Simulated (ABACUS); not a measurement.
# GaAgS2: 7 runs along one coordinate

System: GaAgS2 (8 atoms in the cell).
Method: Kohn-Sham DFT of a periodic cell, PBE, PseudoDojo NC SR 0.4.1 PBE standard, no spin polarisation (ABACUS 3.10.1).

The 7 runs differ only in the geometry, by an even scaling of the cell at fixed fractional positions. The structure derives from a Materials Project entry.

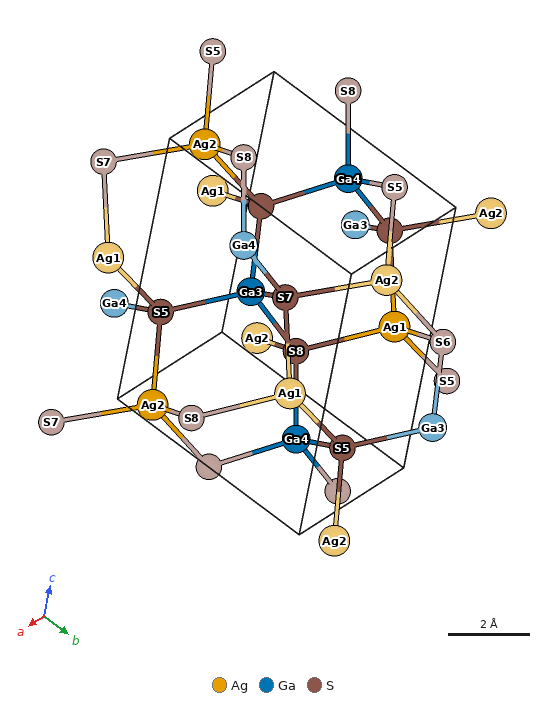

Figure 1. The structure of run 4 (ball-and-stick view of the cell of the calculation, seen slightly off an axis; neighbours outside the cell are drawn fainter; atoms are numbered from 1 in the order of the input).

### Input file of run 4
```
INPUT_PARAMETERS
suffix              GaAgS2
calculation         scf
basis_type          lcao
pseudo_dir          ./
orbital_dir         ./
symmetry            1
dft_functional      pbe
ecutwfc             100
pseudo_rcut         10
nspin               1
nbands              53
ks_solver           genelpa
smearing_method     fd
smearing_sigma      0.00367493
scf_thr             1e-07
scf_nmax            100
mixing_type         broyden
mixing_beta         0.7
cal_force           1
cal_stress          1
out_mul             1
out_chg             1
out_pot             2
out_elf             1
```

### File STRU of run 4
```
ATOMIC_SPECIES
Ag 107.8682 Ag.upf
Ga 69.7230 Ga.upf
S 32.0600 S.upf

NUMERICAL_ORBITAL
Ag_confined-atom_7au_3s2p2d1f.orb
Ga_confined-atom_8au_2s2p2d.orb
S_confined-atom_7au_2s2p1d.orb

LATTICE_CONSTANT
1.8897261246

LATTICE_VECTORS
4.0664465683 -4.0671056232 0.0000000000
4.0664465683 4.0671056232 0.0000000000
-4.0592258432 0.0000000000 5.1972312823

ATOMIC_POSITIONS
Direct

Ag
0.0
2
0.1181659700 0.8722514400 0.5060386900 1 1 1
0.8722514400 0.1181659700 0.0060386900 1 1 1

Ga
0.0
2
0.6187343100 0.3692767100 0.5062666500 1 1 1
0.3692767100 0.6187343100 0.0062666500 1 1 1

S
0.0
4
0.7039799700 0.9945745200 0.2548551900 1 1 1
0.4960802500 0.2829368300 0.7578384600 1 1 1
0.9945745200 0.7039799700 0.7548551900 1 1 1
0.2829368300 0.4960802500 0.2578384600 1 1 1
```

### File KPT of run 4
```
K_POINTS
0
Gamma
5 5 5 0 0 0
```

Command:
```bash
OMP_NUM_THREADS=1 mpirun -np 4 abacus > log
```

Run 5 differs from it as follows:
```diff
-out_chg             1
-out_pot             2
-out_elf             1
-4.0664465683 -4.0671056232 0.0000000000
-4.0664465683 4.0671056232 0.0000000000
--4.0592258432 0.0000000000 5.1972312823
+4.0933774629 -4.0940408825 0.0000000000
+4.0933774629 4.0940408825 0.0000000000
+-4.0861089170 0.0000000000 5.2316510356
```

### Results, with one run withheld

```csv
run,volume per atom (Å³),"free energy per atom, from the lowest run given (meV)",pressure (GPa),gap on the mesh (eV)
1,20.199,60.21,8.99,1.50
2,20.629,38.89,6.95,1.40
3,21.059,22.76,5.12,1.31
4,21.489,11.25,3.48,1.22
5,21.919,?,?,?
6,22.348,0.29,0.70,1.06
7,22.778,0.00,−0.47,0.98
```

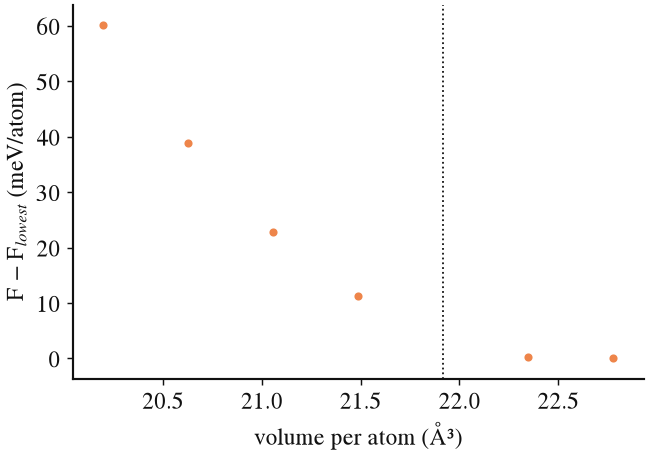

Figure 2. Free energy per atom of the runs given; the dotted line marks run 5.

Fit the runs given and predict run 5.

A cubic polynomial in V^(−2/3) (the Birch–Murnaghan form), fitted to the 6 runs given, misses them by at most 0.01 meV per atom. With x = V^(−2/3) − 0.12980 Å⁻², it reads F = 13.662 + 5963 x + 6.4652e+05 x² + 1.7368e+06 x³ (meV per atom). At run 5 it gives 3.91 meV per atom, and the run itself gives 3.91. The slope of the fit gives a pressure −dF/dV of 2.02 GPa there, and the run prints 2.02 GPa. The fit has its minimum at 22.600 Å³ per atom, where V d²F/dV² gives 61.3 GPa. Cell shape and fractional positions are held, so this is the stiffness under even scaling; the relaxed bulk modulus wasn't computed. The gap on the mesh goes, without turning, from 1.50 eV in run 1 to 0.98 eV in run 7; run 5 has 1.14 eV. These are gaps of this functional on this mesh, which can miss the band edges; they aren't the measured gap.

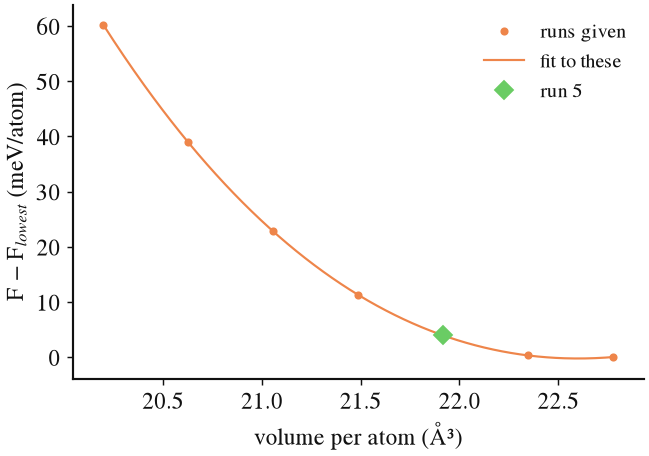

Figure 3. The fit and the withheld run.

### Some lines of the output (run 5)
```
[...]
 E_Fermi        0.5790123760         7.8778675266
 E_Fermi        0.5767814838         7.8475146804
 E_Fermi        0.5788612492         7.8758113406
 E_Fermi        0.5788667459         7.8758861272
 E_Fermi        0.5789610048         7.8771685850
 E_Fermi        0.5789737966         7.8773426263
 E_Fermi        0.5789738504         7.8773433585
 E_Fermi        0.5789740278         7.8773457722
 E_KS(sigma->0) -1014.4929038509     -13802.8840729383
 E_Fermi        0.5789740762         7.8773464309
 final etot is -13802.884073 eV
 EFERMI = 7.8773464309 eV
 TOTAL-PRESSURE: 20.183674 KBAR
 !FINAL_ETOT_IS -13802.8840731498003152 eV
```

Notes: Points of doubt noted for this run: home made orbitals.

Wall-clock times with 8 atoms in the input: PBE equation of state (6 runs), 22 to 25 s each; PBE single point, 23 s. They ran on 4 MPI ranks of Intel Xeon Platinum 8488C (Sapphire Rapids). Each time covers all that its run computed. The hosts were shared with other jobs, which can slow a run.
